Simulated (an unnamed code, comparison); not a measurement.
System: TiO, space group C2/m (No. 12).

Calculation (unnamed code): density functional and related methods for the ideal system with static nuclei, beside a published experiment.

| setting | value |
| --- | --- |
| method | PBE+D3(BJ) |
| wave cutoff | 420 eV |
| k mesh | 10x10x6 |

The measurement: X-ray powder diffraction, Rietveld-like full-profile analysis; powder.

Predict the comparison of calculated and measured values of the lattice constant. The cases: c; b; a.

The mean deviation, computed less measured, is −0.068 Å and the mean absolute deviation 0.068 Å; every computed value is too low. The largest miss is that of a: 9.236 computed against 9.342 Å measured. The values, computed (measured): c 5.777 (5.862); b 4.131 (4.143); a 9.236 (9.342).

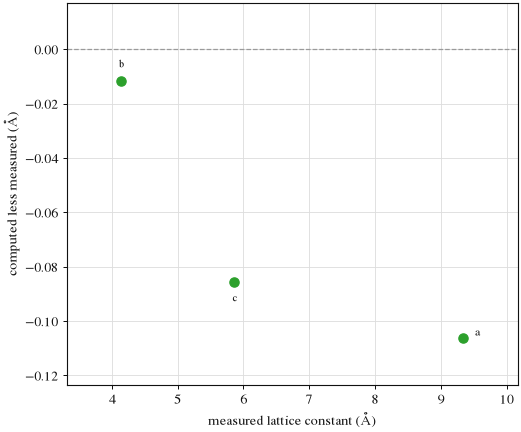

The deviations are plotted against the measured values.

Caveats: measured value quoted from an earlier experiment; about the measurement of c: vacancy-ordered Ti5O5 cell (vacancies on both sublattices), O/Ti 0.99; XRD details in earlier paper; same cell edge; a of the paper's A12/m1 setting is c in C2/m, measured on a nearly stoichiometric sample against a static cell; about the measurement of b: vacancy-ordered Ti5O5 cell (vacancies on both sublattices), O/Ti 0.99; XRD details in earlier paper; same cell edge; the unique axis b is common to both settings; about the measurement of a: vacancy-ordered Ti5O5 cell (vacancies on both sublattices), O/Ti 0.99; XRD details in earlier paper; same cell edge; c of the paper's A12/m1 setting is a in C2/m.

Cost: 7 of the runs behind this (unnamed code; inputs of 10 atoms) needed 2.5 s to 1.9 min of wall time each (median 75 s), on 4 threads of Intel Xeon 6975P-C (Granite Rapids). Of these: PBE single point, 2.5 s; PBE cell relaxation (2 runs), 22 to 45 s each; PBE+D3(BJ) cell relaxation, 89 s. Each time covers all that its run computed. The hosts were shared with other jobs. The unnamed code was a development build.
